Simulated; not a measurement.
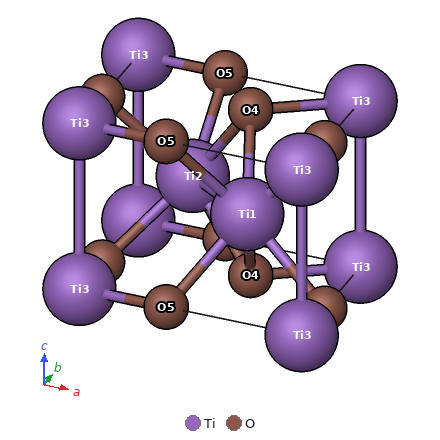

The system is TiO (P-62m, No. 189; 6 atoms in the cell); the picture shows the reference structure. The energy is mapped over a free internal coordinate and the cell. First axis: shift of O4 along [1 1 0] of the conventional cell, Cartesian (0.5 0.87 0), its symmetry partners moved as symmetry demands (measured in the relaxed cell). Second axis: c/a of the conventional cell at fixed volume. Nothing is relaxed (all other coordinates fixed). The grid has 9 × 9 points. Points are written as (first, second). All energies are given in meV/atom relative to the lowest grid point. The runs have no spin polarisation; a magnetic state may lie lower. Theory: DFT PBE+U, scalar-relativistic, plane waves, PAW. Settings: cutoff 520 eV, k-mesh 9×9×14 in the order of the run's cell vectors, gaussian smearing 0.15 eV, U_eff Ti 4 eV, no spin polarisation.

Its coordinates:

```
CELL_PARAMETERS angstrom
5.06450 0.00000 0.00000
-2.53225 4.38598 0.00000
0.00000 0.00000 2.91006
ATOMIC_POSITIONS crystal
Ti 0.66667 0.33333 0.50000
Ti 0.33333 0.66667 0.50000
Ti 0.00000 0.00000 0.00000
O 0.60942 0.60942 0.00000
O 0.39058 0.00000 0.00000
O 0.00000 0.39058 0.00000
```

Range: shift of O4 along [1 1 0] of the conventional cell, Cartesian (0.5 0.87 0), its symmetry partners moved as symmetry demands (measured in the relaxed cell) from −0.237 to 0.237 Å; c/a of the conventional cell at fixed volume from 0.529 to 0.621.

Q: Predict the map.

A: The lowest grid point is at (0.000 Å, 0.575). It is the only kind of minimum in the scanned range. The highest grid point, (0.237 Å, 0.621), lies 380 meV/atom above the lowest. Round the minimum the valley is somewhat tilted: raising the first coordinate shifts the best value of the second coordinate downwards (coupling k₁₂/√(k₁₁k₂₂) about 0.2).

```
second ↓, first →  −0.237  −0.178  −0.118  −0.059  0.000  0.059  0.118  0.178  0.237
            0.621     139      96      59      35     31     53    111    216    380
            0.609     129      85      48      24     18     38     92    191    347
            0.598     122      78      41      16      8     26     76    169    318
            0.586     119      75      37      11      2     17     64    152    292
            0.575     120      76      37      10      0     13     56    138    271
            0.563     124      80      41      14      2     13     52    129    255
            0.552     132      89      50      22      9     18     54    125    243
            0.540     145     102      64      35     22     28     61    127    238
            0.529     164     121      83      54     39     44     73    135    238
```

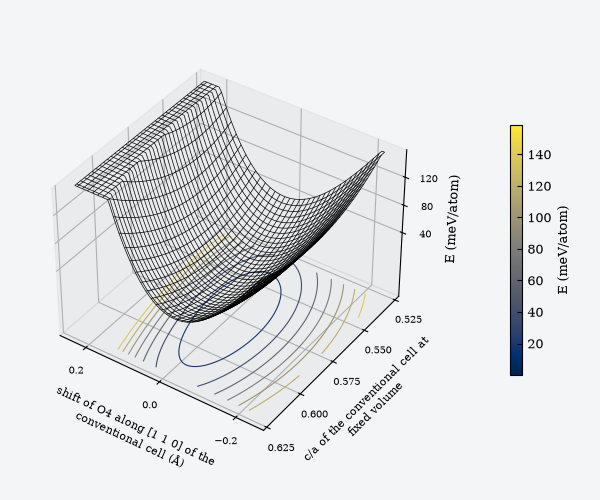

In the figure: a relief with its contours projected below, the highest walls cut off. Between grid points the surface is interpolated.

Each point was launched as `dft run input.yaml --threads 4 --pin off --max-ram 8192MiB --backend cpu --events-out ev --progress --plain --runs-dir out`. Time for the 81 points that were run: 16 min on 4 threads of Arm Neoverse V1, on a shared host.

PAW datasets: the set soft_1.
